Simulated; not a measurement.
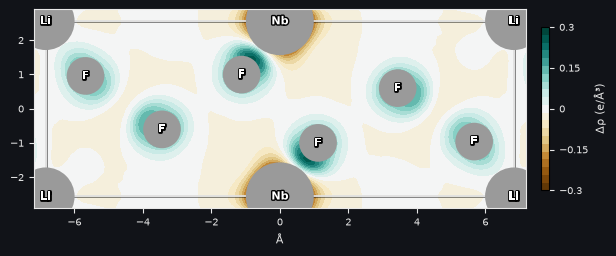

Figure 1: LiNbF6. Bonding charge density, ρ(crystal) − Σ ρ(neutral atoms): a map on the (11̄0) plane of the conventional cell, with grey discs over the atomic cores. Cores are masked to 0.8 Å (Li), 1.0 Å (Nb) and 0.6 Å (F).

Space group R-3; not relaxed (largest force 0.5 eV/Å). The cell comes from a database of computed structures, not from a measurement.

These are results of an electronic-structure code, DFT PBE, scalar-relativistic, plane waves, PAW, not measurements.

Core electrons are frozen (PAW), so the fields are smoothed inside the atomic spheres.

### Where does charge go when the atoms form this crystal?

F–Nb (1.93 Å): Δρ is +0.006 e/Å³ at the midpoint (inside or at the edge of a masked core, so read it with care). F–Li (1.99 Å): Δρ is +0.03 e/Å³ at the midpoint (close to a masked core, so read it with care). Over the whole cell, outside the masked cores, the largest gain lies at the edge of the masked core of F, and the largest loss lies at the edge of the masked core of Nb. The rearranged charge, half the integral of |Δρ|, is about 0.22 e an atom. Bader charges: Li +0.92, Nb +3.05 and F −0.66 e.

The run behind this (8 atoms in its input) took 2.3 min of wall time on one thread of Arm Neoverse V1, with a peak memory of 0.95 GiB. The command was `dft run input.yaml --threads 1 --pin off --max-ram 3072MiB --backend cpu --events-out ev --progress --plain --runs-dir out`. The host was shared with other jobs. The program was a development build.
